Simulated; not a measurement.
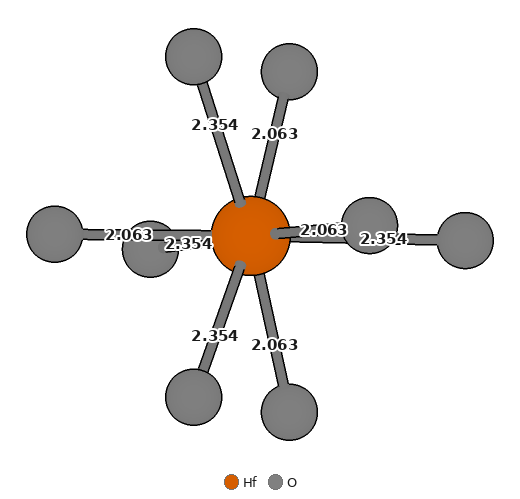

The surroundings of site Hf1 (at 0.500, 0.500, 0.500) in HfO2 in space group P4_2/nmc, with bond lengths in Å.

Origin of the cell: the geometry relaxed in a fixed cell with DFT PBE, scalar-relativistic, plane waves, PAW.

```
Hf O
1.0
     3.55802    0.00000    0.00000
     0.00000    3.55802    0.00000
     0.00000    0.00000    5.17186
Hf O
2 4
Direct
  0.50000 0.50000 0.50000
  0.00000 0.00000 0.00000
  0.00000 0.50000 0.70182
  0.50000 0.00000 0.79818
  0.50000 0.00000 0.29818
  0.00000 0.50000 0.20182
```

Bond valence s = exp((R0 − d)/b), R0 fitted to published crystal structures with b = 0.37 Å; R0 in Å: Hf4+–O 1.921.

Calculate the bond-valence sum of Hf1 from the bonds drawn.

Answer. 4 × 0.681 + 4 × 0.310 = 3.97 v.u., against a formal valence of 4: a close match.

And over the whole structure?

Answer.
| site | x, y, z | formal valence | bond-valence sum | difference |
| --- | --- | --- | --- | --- |
| Hf1 | 0.500, 0.500, 0.500 | +4 | 4.02 | 0.02 |
| O1 | 0.000, 0.500, 0.702 | −2 | 2.01 | 0.01 |

These sums include all anions within 5 Å. The global instability index (root mean square of the differences over all atoms) is 0.01 v.u.: little strain. Cells relaxed with PBE tend to have slightly long bonds, which would lower such sums; a cell held at other lengths needn't follow.

Run time: the PBE relaxation behind this (6 atoms in its input) took 21 s on one thread of Intel Xeon Platinum 8375C (Ice Lake). Launch command: `dft run input.yaml --threads 1 --pin off --max-ram 2560MiB --backend cpu --events-out ev --progress --plain --runs-dir out`. The host was shared, and the program was a development build.
